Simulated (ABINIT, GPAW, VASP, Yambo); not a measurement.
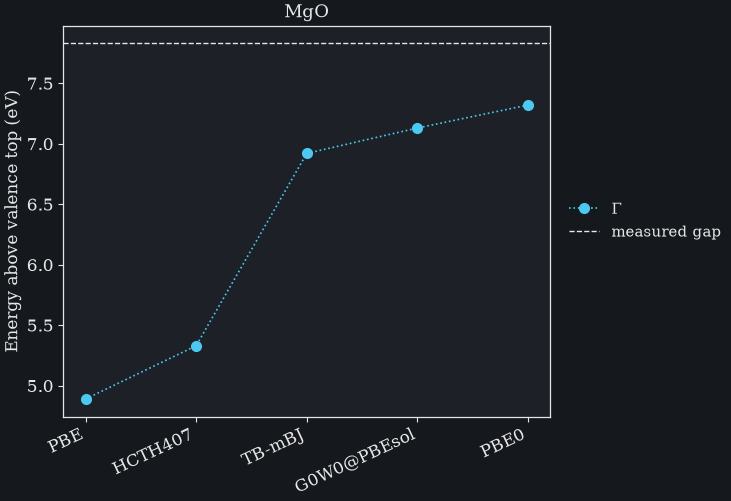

Lowest conduction level at Γ, counted from the valence-band top at Γ, by several methods on one cell of rocksalt MgO, space group Fm-3m, 2 atoms in the primitive cell; cubic a = 4.194 Å. All runs are without spin-orbit coupling and carry no moments. The cell is at 7 GPa in PBE. The dashed line is the measured gap, 7.83 eV (arXiv:0908.1581).

| method | program | Γ (eV) |
| --- | --- | --- |
| PBE | GPAW | 4.89 |
| HCTH407 | ABINIT | 5.33 |
| TB-mBJ | GPAW | 6.92 |
| G0W0@PBEsol | Yambo | 7.13 |
| PBE0 | VASP | 7.32 |

What does G0W0@PBE give? It was run as: PBE, GPAW PAW data sets (gpaw-data 1.2.1), 7×7×7 k mesh, 600 eV cutoff, Fermi-Dirac smearing of 0.001 eV (GPAW), G0W0 with response cutoff 80 eV, frequency model plasmon pole and response bands 29.

It starts from PBE, whose row gives 4.89 eV at Γ. G0W0@PBE gives 7.07 eV at Γ, which is +2.18 eV from PBE at Γ.

How far does each method lie from the measured gap?

The misses are −2.94 eV for PBE, −2.50 eV for HCTH407, −0.91 eV for TB-mBJ, −0.76 eV for G0W0@PBE, −0.70 eV for G0W0@PBEsol and −0.51 eV for PBE0. PBE0 is closest on these settings. The measured value also holds zero-point and thermal shifts, which these runs lack.

How do the methods rank at Γ?

From low to high: PBE 4.89, HCTH407 5.33, TB-mBJ 6.92, G0W0@PBE 7.07, G0W0@PBEsol 7.13, PBE0 7.32 eV. Too close to rank are G0W0@PBE against G0W0@PBEsol (different programs, potentials, meshes, cutoffs and GW settings).

Settings. PBE: GPAW PAW data sets (gpaw-data 1.2.1), 11×11×11 k mesh, 800 eV cutoff, Gaussian smearing of 0.012 eV (GPAW). HCTH407: JTH PAW PBE v2.0, 11×11×11 k mesh, 626 eV cutoff, Fermi-Dirac smearing of 0.05 eV (ABINIT). TB-mBJ: GPAW PAW data sets for LDA (gpaw-data 1.2.1), 12×12×12 k mesh, 800 eV cutoff, Fermi-Dirac smearing of 0.05 eV (GPAW 26.7.0). G0W0@PBEsol: PBEsol, PseudoDojo 0.4.1 SR PBEsol standard, 6×6×6 k mesh, 1143 eV cutoff, fixed occupations (Yambo 5.3.0), G0W0 with frequency dependence of W plasmon pole, bands in the response 158, bands in the self-energy 158, cutoff of the response matrix 15 Ry and cutoff of exchange and Vxc 84 Ry. PBE0: VASP PAW PBE potentials, release 64 (Mg, O), 8×8×8 k mesh, 520 eV cutoff, Gaussian smearing of 0.02 eV (VASP 6.6.1).

These are six of the 38 methods that were run on this cell. Runs that lie over 0.07 eV from the median of the programs for their method weren't drawn. The runs come from different programs and meshes, which adds differences of its own. The cell is a database's computed one. HCTH407, TB-mBJ and PBE0: the PAW data sets were made with another functional. LDA, GGA and most meta-GGA functionals understate gaps. TB-mBJ: this is a model potential built to give gaps, with no total energy. G0W0@PBE: the k mesh is coarse. G0W0@PBE: the quasiparticle gap is taken among the few k points that were corrected. G0W0@PBE: the long-wavelength limit can be off by a per cent or two. G0W0@PBEsol: the k mesh is coarse, so the values aren't converged. The GW runs differ in bands or cutoffs. The GW values are at finite bands, cutoffs and mesh, short of the basis limit.

Time and hardware (inputs of 2 atoms): PBE single point in GPAW, 7.8 s on one thread; TB-mBJ single point in GPAW, 98 s on one thread. Each time covers all that its run computed. The hosts were shared with other jobs.
